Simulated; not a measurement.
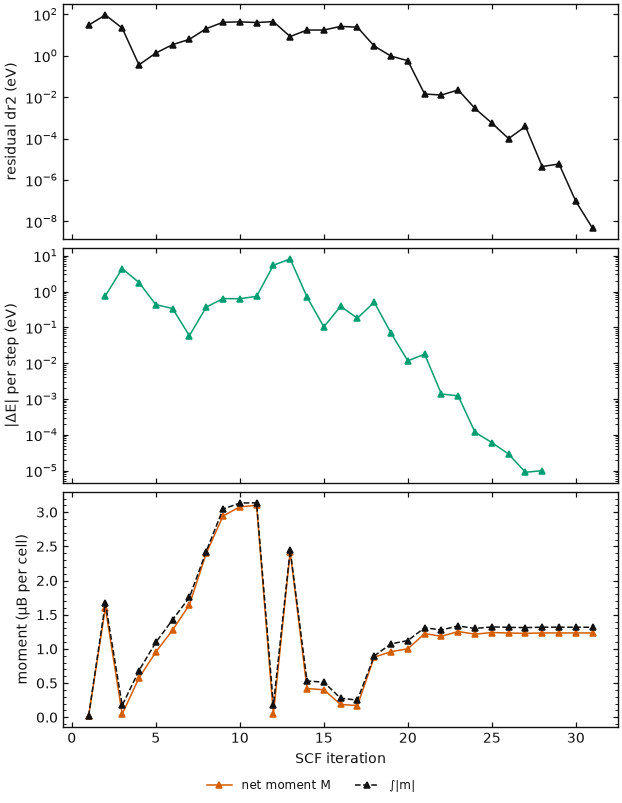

Convergence history. SCF iterations of a calculation: density residual dr2, step-to-step change of the Harris–Foulkes energy, magnetic moments. The run: TmIn3 (Pm-3m, 4 atoms in the cell), by DFT, PBE+U, PAW, plane waves, scalar-relativistic; cutoff 420 eV, 7×7×7 k-mesh, Gaussian smearing of 0.1 eV, collinear spins, U = 3.9 eV on Tm f. Setting under test: parallel moments scaled by 0.1, free total moment. Energy differences below 3 × 10⁻⁶ eV aren't drawn. dr2 is the charge part; the magnetisation has a residual of its own.

The run converged; it took 31 iterations. The residual falls unevenly and jumps up by a factor of two or more 7 times on the way down. The program keeps the magnetisation out of the quasi-Newton mixer until iteration 11 and then restarts the mixer with it. From the first spectrum the program read the system as a metal and chose the Kerker preconditioner. The state reached needn't be the lowest one. The residual starts near 30 and ends near 5 × 10⁻⁹ eV. The net moment goes from 0.0 to 1.2 μB per cell, with excursions between 0.0 and 3.1 on the way. ∫|m| ends at 1.3 μB.

Timing: the run behind this (4 atoms in its input) took 12 s on 2 threads (processor not recorded). The program was a development build.
